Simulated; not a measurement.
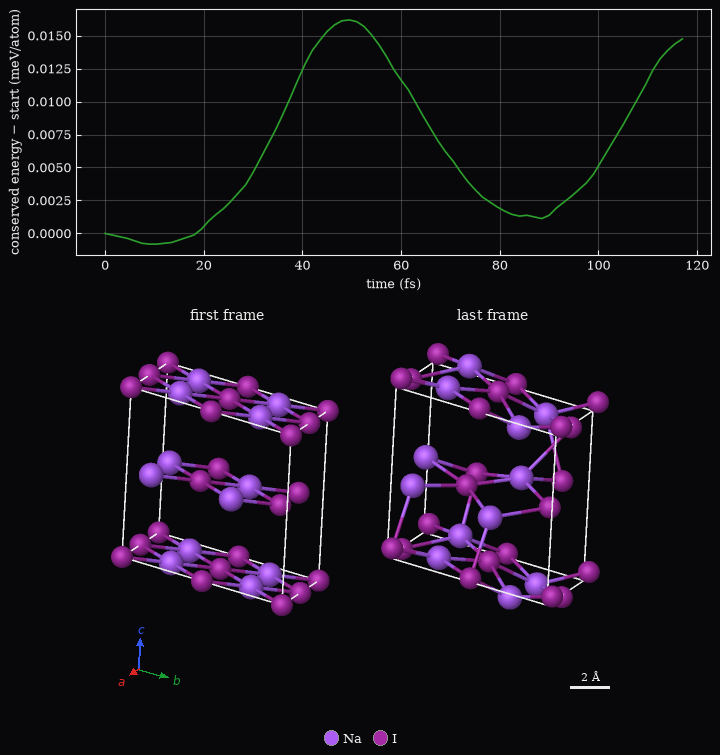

Molecular dynamics of a 16-atom cell of NaI (set up in I4_1/amd), 117 fs long. Style: ball-and-stick. Shown: the simulation cell, slightly off an axis. Bonds to atoms that aren't drawn are left out.

All numbers below come from an electronic-structure code, DFT PBE+D3(BJ), scalar-relativistic, plane waves, PAW. Set-up: plane-wave cutoff 420 eV; k-point mesh 1 × 1 × 1; Fermi-Dirac smearing 0.0689 eV; volume 1.02 times that of the reference cell; Nosé-Hoover thermostat (NVT); set temperature 800 K; time step 1.5 fs.

The input:
```yaml
crystal:
  lattice:
    - [8.9167183189, 0.0, 0.0]
    - [0.0, 8.9167183189, 0.0]
    - [-2.2291795797, -2.2291795797, 8.4191628328]
  atoms:
    - { symbol: Na, position: [0.375, 0.125, 0.5] }
    - { symbol: Na, position: [0.875, 0.125, 0.5] }
    - { symbol: Na, position: [0.375, 0.625, 0.5] }
    - { symbol: Na, position: [0.875, 0.625, 0.5] }
    - { symbol: Na, position: [0.25, 0.25, 0.0] }
    - { symbol: Na, position: [0.75, 0.25, 0.0] }
    - { symbol: Na, position: [0.25, 0.75, 0.0] }
    - { symbol: Na, position: [0.75, 0.75, 0.0] }
    - { symbol: I, position: [0.125, 0.375, 0.5] }
    - { symbol: I, position: [0.625, 0.375, 0.5] }
    - { symbol: I, position: [0.125, 0.875, 0.5] }
    - { symbol: I, position: [0.625, 0.875, 0.5] }
    - { symbol: I, position: [0.0, 0.0, 0.0] }
    - { symbol: I, position: [0.5, 0.0, 0.0] }
    - { symbol: I, position: [0.0, 0.5, 0.0] }
    - { symbol: I, position: [0.5, 0.5, 0.0] }
basis:
  ecutwfc: 420
kpoints:
  mp_grid: { grid: [1, 1, 1], shift: [0.0, 0.0, 0.0] }
hamiltonian:
  xc: pbe
  dispersion: d3bj
scf:
  occupations: { method: fermi_dirac, width: 0.0689 }
  lower_state_search: "off"
  convergence: { dr2_threshold: 1.0e-07 }
output:
  forces: true
  stress: true
md:
  timestep: 1.5
  n_steps: 78
  ensemble: nvt_nose_hoover
  temperature: 800.0
  initial_velocities: maxwell_boltzmann
  seed: 42599
```

Run as
```bash
dft run input.yaml --threads 4 --pin off --max-ram 5120MiB --backend cpu --events-out ev --progress --plain --runs-dir out
```

**Check the integration.**

The conserved quantity stays between −0.00081 and 0.016 meV per atom of its start. A straight-line fit has a slope that amounts to +0.0064 meV per atom over 117 fs (under 0.1 % of the mean kinetic energy), and the ripple about it is under 0.1 % of the kinetic energy's fluctuation. With a drift under 2 % and a ripple under 7 %, the integration is accurate. Over the second half the temperature averages 738 K (spread ±95 K). The potential energy still changes at the end, so equilibrium isn't shown. The potential energy in the second half lies on average 18.7 meV per atom above the first frame. The mean pressure there is 0.3 GPa.

The run took of the order of 6 core-minutes on a shared host.
